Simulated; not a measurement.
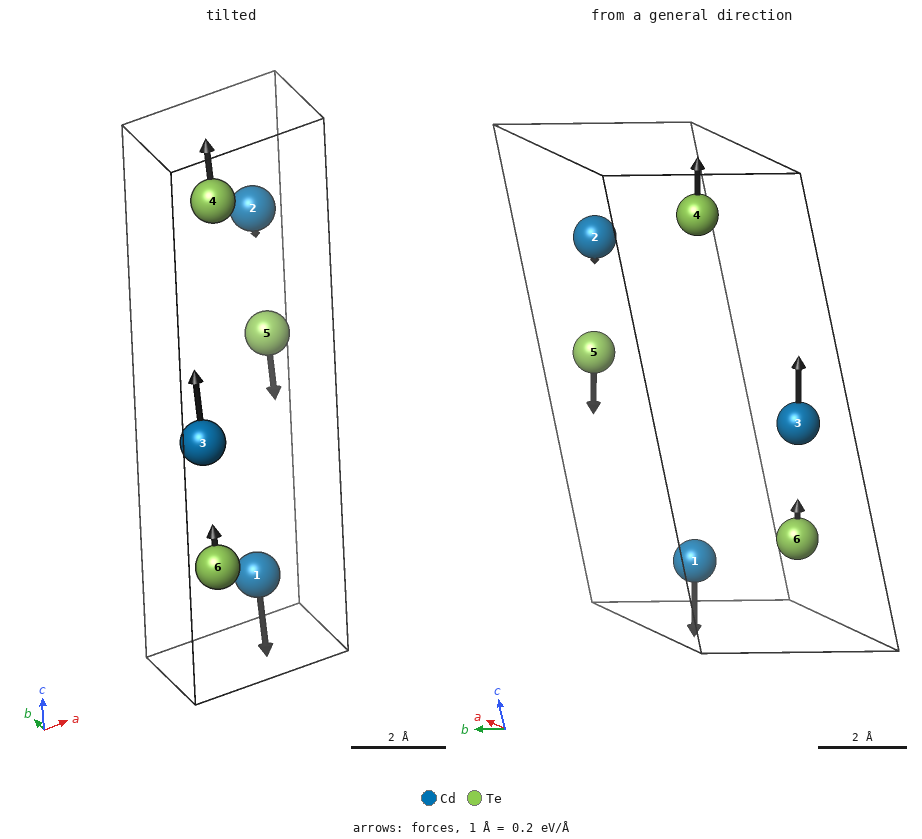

The image is a spheres-only drawing of a crystal, viewed slightly off an axis and from a general direction. Lines trace the edges of the simulation cell. The arrows are the computed forces on the atoms.

System: CdTe. Setup: DFT r2SCAN, scalar-relativistic, plane waves, PAW; a cutoff energy of 500 eV, k-points on a 7×7×3 grid, Gaussian smearing of 0.05 eV, no spin polarisation.

Question: Is the structure at rest?

Answer: No. The atoms still feel forces of up to about 0.28 eV/Å, far above a usual threshold of 0.01 to 0.03 eV/Å.

Question: Where does the largest force act?

Answer: Cd1, about 0.28 eV/Å.

The model was built from a structure as deposited in the Crystallography Open Database. The cell was then strained or its atoms displaced on purpose. A calculation with the program used it as input.

Run time: the r2SCAN single point behind this (6 atoms in its input) needed 21 s on 2 threads of Intel Xeon 6975P-C (Granite Rapids), with a peak memory of 1.2 GiB. The host was shared, and the program was a development build.
